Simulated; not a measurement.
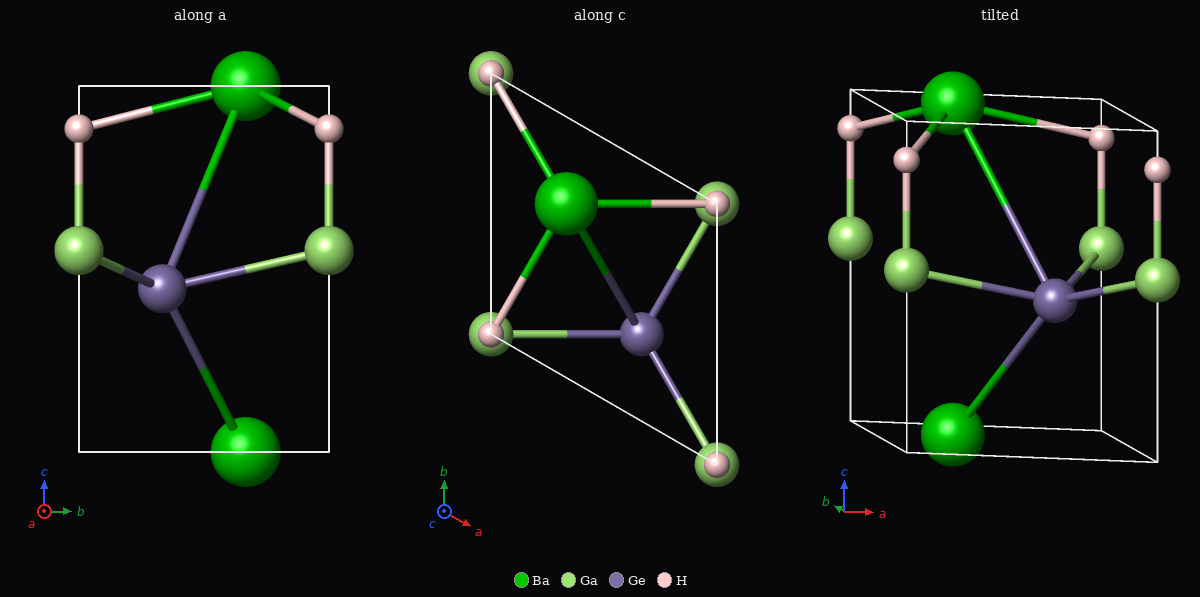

View along the a axis, along the c axis and slightly off an axis, drawn as a ball-and-stick model. Thin lines show the conventional unit cell, with boundary atoms drawn in all their periodic places.

Size of the cell: a = 4.16 Å, b = 4.16 Å, c = 5.27 Å, α = 90.00°, β = 90.00°, γ = 120.00°.

Connected in the drawing: Ba–Ge up to 4.23 Å, Ba–H up to 3.12 Å, Ga–Ge up to 3.10 Å, Ga–H up to 2.09 Å (cut-off distances).

The composition is BaGaGeH.

Q: Determine the space group.

A: P3m1 (No. 156), with Ba on 1b, Ga on 1a, Ge on 1c and H on 1a.

Q: How far does the bonding extend?

A: With all bonds counted the structure is a three-dimensional framework. Leaving out the bonds to Ba, what remains is GaGeH layers parallel to (001).

Origin of the cell: a structure as deposited in the Crystallography Open Database. The cell was then strained or its atoms displaced on purpose. An electronic-structure calculation with the program was run on it.

Cost: the LDA single point behind this (4 atoms in its input) needed 24 s of wall time on one thread (processor not recorded). The program was a development build.
